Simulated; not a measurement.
System: BN, space group P6_3mc (No. 186).

Structure:
```yaml
crystal:
  lattice:
    - [-2.54101, 0.00000, 0.00000]
    - [-1.27051, -2.20058, 0.00000]
    - [0.00000, 0.00000, 12.60989]
  atoms:
    - { symbol: B, position: [0.66667, 0.66667, 0.06244] }
    - { symbol: B, position: [0.66667, 0.66667, 0.39578] }
    - { symbol: B, position: [0.66667, 0.66667, 0.72911] }
    - { symbol: B, position: [0.33333, 0.33333, 0.89578] }
    - { symbol: B, position: [0.33333, 0.33333, 0.22911] }
    - { symbol: B, position: [0.33333, 0.33333, 0.56244] }
    - { symbol: N, position: [0.66667, 0.66667, 0.93762] }
    - { symbol: N, position: [0.66667, 0.66667, 0.27096] }
    - { symbol: N, position: [0.66667, 0.66667, 0.60429] }
    - { symbol: N, position: [0.33333, 0.33333, 0.77096] }
    - { symbol: N, position: [0.33333, 0.33333, 0.10429] }
    - { symbol: N, position: [0.33333, 0.33333, 0.43762] }
```

Computed with an electronic-structure code: rigid opening of a crystal across a plane by lengthening cell vector c along the normal, one cut a cell, unrelaxed, by plane-wave density functional theory with PAW datasets, free energies less that of the undisturbed cell; scalar-relativistic. Level: PBEsol, no spin polarisation.

wave cutoff 420 eV; k mesh 10×10×2; occupations Gaussian; smearing width 0.05 eV; k shift (0, 0, 0) (mesh steps); start relaxed; height of the cut 0 (fraction of cell vector c).

What does the calculation give for the separation energy against opening? The opening takes the values −0.30, −0.15, 0.00, 0.25, 0.50, 0.75, 1.00, 1.50, 2.00, 3.00, 4.50, 6.00 Å.

The energy levels off at about 14500 mJ/m², the work of separating the two rigid halves, or 7240 mJ/m² for each new face on average. The energy rises on both sides of the starting structure, which is therefore the lowest of these points. The separation energy is 4769.1 mJ/m² at opening −0.30 Å and 14484.7 mJ/m² at 6.00 Å; the lowest computed point is at opening 0.00 Å (0.0 mJ/m²), and no other minimum shows. The greatest sampled traction is 98.3 GPa.

```json
{"opening (Å)": "-0.30", "separation energy (mJ/m²)": "4769.1"}
{"opening (Å)": "-0.15", "separation energy (mJ/m²)": "891.8"}
{"opening (Å)": "0.00", "separation energy (mJ/m²)": "0.0"}
{"opening (Å)": "0.25", "separation energy (mJ/m²)": "1280.3"}
{"opening (Å)": "0.50", "separation energy (mJ/m²)": "3629.0"}
{"opening (Å)": "0.75", "separation energy (mJ/m²)": "6014.5"}
{"opening (Å)": "1.00", "separation energy (mJ/m²)": "8115.5"}
{"opening (Å)": "1.50", "separation energy (mJ/m²)": "11218.1"}
{"opening (Å)": "2.00", "separation energy (mJ/m²)": "12993.0"}
{"opening (Å)": "3.00", "separation energy (mJ/m²)": "14252.5"}
{"opening (Å)": "4.50", "separation energy (mJ/m²)": "14456.0"}
{"opening (Å)": "6.00", "separation energy (mJ/m²)": "14484.7"}
```

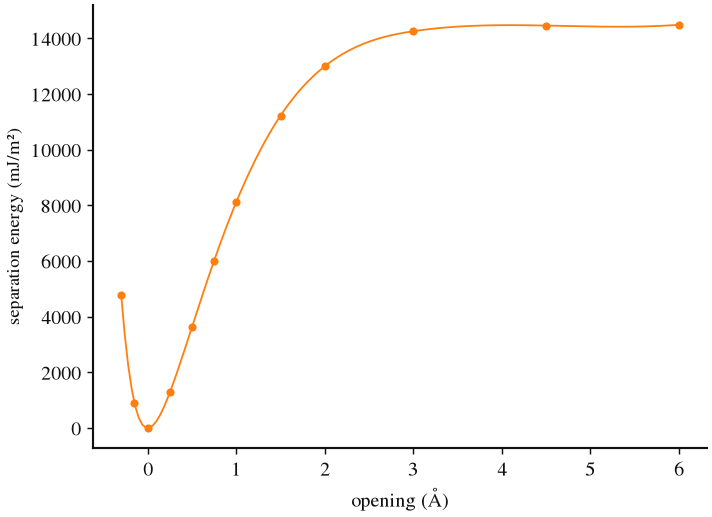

Keep in mind: gap closes along the scan on a mesh chosen for the insulator; no spin polarisation, a magnetic state may lie lower.

Cost: 12 of the runs behind this (PBEsol single point; inputs of 12 atoms) took 1.4 to 6.2 s of wall time each (median 1.9 s), on 2 threads of Intel Xeon 6975P-C (Granite Rapids). Launch command: `dft run input.yaml --threads 2 --pin off --max-ram 5120MiB --backend cpu --events-out ev --progress --plain --runs-dir out`. The hosts were shared with other jobs. The program was a development build.
